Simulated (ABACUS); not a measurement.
## Run report: Ti, band-structure run (part 1 of 2)

- system: Ti (Im-3m, 1 atom in the cell)
- method: Kohn-Sham DFT of a periodic cell, SOGGA, GBRV ultrasoft 1.5 PBE, no spin polarisation (ABACUS 3.10.1)

The structure derives from an entry of the Crystallography Open Database.

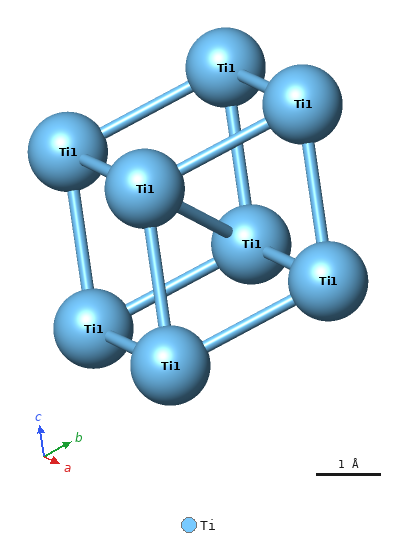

The input geometry (ball-and-stick view of the cell of the calculation, seen slightly off an axis; atoms are numbered from 1 in the order of the input). Near neighbours in the crystal (not all of them lie inside the picture): Ti has 8 Ti at 2.84 Å.

Results in brief:

```json
{"quantity": "outcome", "value": "converged"}
{"quantity": "space group (tolerance 0.01 Å)", "value": "Im-3m (229)"}
{"quantity": "electrons treated", "value": "12"}
{"quantity": "free energy", "value": "−1618.3751 eV"}
{"quantity": "Fermi energy of the self-consistent step", "value": "12.825 eV"}
{"quantity": "gap on the k-point mesh", "value": "none (metallic)"}
{"quantity": "pressure", "value": "−6.81 GPa"}
{"quantity": "largest force (length of the vector)", "value": "under 0.001 eV/Å"}
{"quantity": "hardware", "value": "4 threads of Intel Xeon (Granite Rapids), 16 GiB of memory available, shared host"}
```

Remarks:

The cell is under a tension of 6.8 GPa at this level, so it is not at its volume of zero pressure.

The input:
```
INPUT_PARAMETERS
suffix              Ti
calculation         scf
basis_type          pw
pseudo_dir          ./
latname             bcc
symmetry            1
dft_functional      GGA_X_SOGGA+GGA_C_PBE
ecutwfc             40
pseudo_rcut         10
nspin               1
nbands              16
ks_solver           dav
smearing_method     fd
smearing_sigma      0.00367493
scf_thr             1e-08
scf_nmax            100
mixing_type         broyden
mixing_beta         0.7
cal_force           1
cal_stress          1
ecutrho             320
out_chg             1
out_pot             2
out_elf             0
kpar                4
```

File STRU:
```
ATOMIC_SPECIES
Ti 47.8670 ti_pbe_v1.4.uspp.F.UPF

LATTICE_CONSTANT
6.2020811410

ATOMIC_POSITIONS
Direct

Ti
0.0
1
0.0000000000 0.0000000000 0.0000000000 1 1 1
```

File KPT:
```
K_POINTS
0
Gamma
9 9 9 0 0 0
```

Launch command:
```bash
OMP_NUM_THREADS=1 mpirun -np 4 abacus > log
```

The program's output:
```
ABACUS v3.10.1

               Atomic-orbital Based Ab-initio Computation at UStc

 ------------------------------------------------------------------------------------

 READING GENERAL INFORMATION
                           global_out_dir = OUT.Ti/
                           global_in_card = INPUT
                               pseudo_dir = ./
                              orbital_dir =
                                    DSIZE = 4
                                    GSIZE = 1

 READING UNITCELL INFORMATION
                                    ntype = 1
                  lattice constant (Bohr) = 6.20208
              lattice constant (Angstrom) = 3.282

 READING ATOM TYPE 1
                               atom label = Ti
                      L=0, number of zeta = 1
                      L=1, number of zeta = 1
                      L=2, number of zeta = 1
             number of atom for this type = 1

                        TOTAL ATOM NUMBER = 1
DIRECT COORDINATES
    atom                   x                   y                   z     mag                  vx                  vy                  vz
taud_Ti1            0.0000000000        0.0000000000        0.0000000000  0.0000        0.0000000000        0.0000000000        0.0000000000

                          Volume (Bohr^3) = 119.284
                             Volume (A^3) = 17.676

 Lattice vectors: (Cartesian coordinate: in unit of a_0)
                 +0.5                +0.5                +0.5
                 -0.5                +0.5                +0.5
                 -0.5                -0.5                +0.5
 Reciprocal vectors: (Cartesian coordinate: in unit of 2 pi/a_0)
                   +1                  -0                  +1
                   -1                  +1                  -0
                   +0                  -1                  +1
 The esolver type has been set to : ksdft_pw

                PAO radial cut off (Bohr) = 10

 Read in pseudopotential file is ti_pbe_v1.4.uspp.F.UPF
                     pseudopotential type = US
          exchange-correlation functional = PBE
                 nonlocal core correction = 1
                        valence electrons = 12
                                     lmax = 2
                           number of zeta = 4
                     number of projectors = 6
                           L of projector = 0
                           L of projector = 0
                           L of projector = 1
                           L of projector = 1
                           L of projector = 2
                           L of projector = 2
 XC functional updated to : GGA_X_SOGGA+GGA_C_PBE
          exchange-correlation functional = GGA_X_SOGGA+GGA_C_PBE
     initial pseudo atomic orbital number = 10

 SETUP THE ELECTRONS NUMBER
            electron number of element Ti = 12
      total electron number of element Ti = 12
            AUTOSET number of electrons:  = 12
                           occupied bands = 6
                                   NBANDS = 16
                                   NLOCAL = 9

%%%%%%%%%%%%%%%%%%%%%%%%%%%%%%%%%%%%%%%%%%%%%%%%%%%%%%%%%%%%%%%%%%%%%%%%%%%%%%%%%%%%%%%%%%%%%%%%%%%%%%%%%%
 Warning: the number of valence electrons in pseudopotential > 4 for Ti: [Ar] 3d2 4s2
 Pseudopotentials with additional electrons can yield (more) accurate outcomes, but may be less efficient.
 If you're confident that your chosen pseudopotential is appropriate, you can safely ignore this warning.
%%%%%%%%%%%%%%%%%%%%%%%%%%%%%%%%%%%%%%%%%%%%%%%%%%%%%%%%%%%%%%%%%%%%%%%%%%%%%%%%%%%%%%%%%%%%%%%%%%%%%%%%%%

 SETUP THE PLANE WAVE BASIS
 energy cutoff for charge/potential (unit:Ry) = 160
            fft grid for charge/potential = [ 24, 24, 24 ]
                        fft grid division = [ 1, 1, 1 ]
        big fft grid for charge/potential = [ 32, 32, 32 ]
                                     nbxx = 32768
                                     nrxx = 13824

 SETUP PLANE WAVES FOR CHARGE/POTENTIAL
                    number of plane waves = 4093
                         number of sticks = 345

 PARALLEL PW FOR CHARGE/POTENTIAL
     PROC   COLUMNS(POT)             PW
        1            345           4093
 --------------- sum -------------------
        1            345           4093
                            number of |g| = 73
                                  max |g| = 154
                                  min |g| = 0

 energy cutoff for dense charge/potential (unit:Ry) = 320
      fft grid for dense charge/potential = [ 32, 32, 32 ]
                                     nrxx = 32768

 SETUP PLANE WAVES FOR dense CHARGE/POTENTIAL
                    number of plane waves = 11489
                         number of sticks = 693

 PARALLEL PW FOR dense CHARGE/POTENTIAL
     PROC   COLUMNS(POT)             PW
        1            693          11489
 --------------- sum -------------------
        1            693          11489
                            number of |g| = 145
                                  max |g| = 310
                                  min |g| = 0

----------- Double Check Mixing Parameters Begin ------------
mixing_type: broyden
mixing_beta: 0.7
mixing_gg0: 1
mixing_gg0_min: 0.1
mixing_ndim: 8
----------- Double Check Mixing Parameters End ------------

 LATTICE VECTORS: (CARTESIAN COORDINATE: IN UNIT OF A0)
                 +0.5                +0.5                +0.5
                 -0.5                +0.5                +0.5
                 -0.5                -0.5                +0.5
                       right hand lattice = 1
                                   NORM_A = 0.866025
                                   NORM_B = 0.866025
                                   NORM_C = 0.866025
                           ALPHA (DEGREE) = 70.5288
                           BETA  (DEGREE) = 109.471
                           GAMMA (DEGREE) = 70.5288

 The lattice vectors have been changed (STRU_SIMPLE.cif)

(for optimal symmetric configuration:)
                             BRAVAIS TYPE = 2
                     BRAVAIS LATTICE NAME = 02. Cubic I (body-centered)
                                    ibrav = 2
                                    IBRAV = 2
                                  BRAVAIS = BODY CENTERED CUBIC
                       LATTICE CONSTANT A = 1
Original cell was already a primitive cell.
                        ROTATION MATRICES = 48
              PURE POINT GROUP OPERATIONS = 48
                   SPACE GROUP OPERATIONS = 48
                              POINT GROUP = O_h
               POINT GROUP IN SPACE GROUP = O_h

 SETUP K-POINTS
                                    nspin = 1
                   Input type of k points = Monkhorst-Pack(Gamma)
                                   nkstot = 729
                       right hand lattice = 1
(for reciprocal lattice: )
                             BRAVAIS TYPE = 3
                     BRAVAIS LATTICE NAME = 03. Cubic F (face-centered)
                                    ibrav = 3
                       right hand lattice = 1
(for k-lattice: )
                             BRAVAIS TYPE = 3
                     BRAVAIS LATTICE NAME = 03. Cubic F (face-centered)
                                    ibrav = 3
                       right hand lattice = 1
                        ROTATION MATRICES = 48
                               nkstot_ibz = 35
K-POINTS REDUCTION ACCORDING TO SYMMETRY
     IBZ    DIRECT_X    DIRECT_Y    DIRECT_Z  WEIGHT  ibz2bz
       1  0.00000000  0.00000000  0.00000000  0.0014       0
       2  0.11111111  0.11111111  0.00000000  0.0165       1
       3  0.22222222  0.22222222  0.00000000  0.0165       2
       4  0.33333333  0.33333333  0.00000000  0.0165       3
       5  0.44444444  0.44444444  0.00000000  0.0165       4
       6  0.11111111  0.22222222  0.11111111  0.0329      11
       7  0.11111111  0.33333333  0.22222222  0.0658      12
       8  0.33333333  0.44444444  0.11111111  0.0658      13
       9  0.44444444 -0.11111111  0.44444444  0.0329      14
      10  0.22222222  0.44444444  0.22222222  0.0329      22
      11  0.44444444 -0.22222222  0.33333333  0.0658      23
      12  0.33333333 -0.33333333  0.33333333  0.0110      33
      13  0.11111111  0.11111111  0.11111111  0.0082      91
      14  0.22222222  0.22222222  0.11111111  0.0329      92
      15  0.11111111  0.33333333  0.33333333  0.0329      93
      16  0.44444444  0.44444444  0.11111111  0.0329      94
      17  0.22222222  0.33333333  0.22222222  0.0329     102
      18  0.33333333  0.44444444  0.22222222  0.0658     103
      19  0.44444444 -0.22222222  0.44444444  0.0329     104
      20  0.11111111  0.33333333  0.11111111  0.0110     109
      21  0.44444444 -0.33333333  0.33333333  0.0329     113
      22  0.22222222  0.44444444  0.11111111  0.0329     118
      23  0.44444444 -0.11111111  0.33333333  0.0329     127
      24  0.44444444 -0.22222222  0.22222222  0.0329     128
      25  0.33333333 -0.22222222  0.33333333  0.0329     137
      26  0.22222222  0.22222222  0.22222222  0.0082     182
      27  0.33333333  0.33333333  0.22222222  0.0329     183
      28  0.44444444  0.44444444  0.22222222  0.0329     184
      29  0.33333333  0.44444444  0.33333333  0.0329     193
      30  0.44444444 -0.33333333  0.44444444  0.0329     194
[... 5 further k points ...]

                               nkstot now = 35
[... K-POINTS DIRECT COORDINATES: 35 rows ...]

           k-point number in this process = 9
       minimum distributed K point number = 8
[... stars of the k points ...]

[... K-POINTS CARTESIAN COORDINATES: 9 rows ...]

[... K-POINTS DIRECT COORDINATES: 9 rows ...]

 SETUP PLANE WAVES FOR WAVE FUNCTIONS
     energy cutoff for wavefunc (unit:Ry) = 40
              fft grid for wave functions = [ 24, 24, 24 ]
                    number of plane waves = 887
                         number of sticks = 129
```
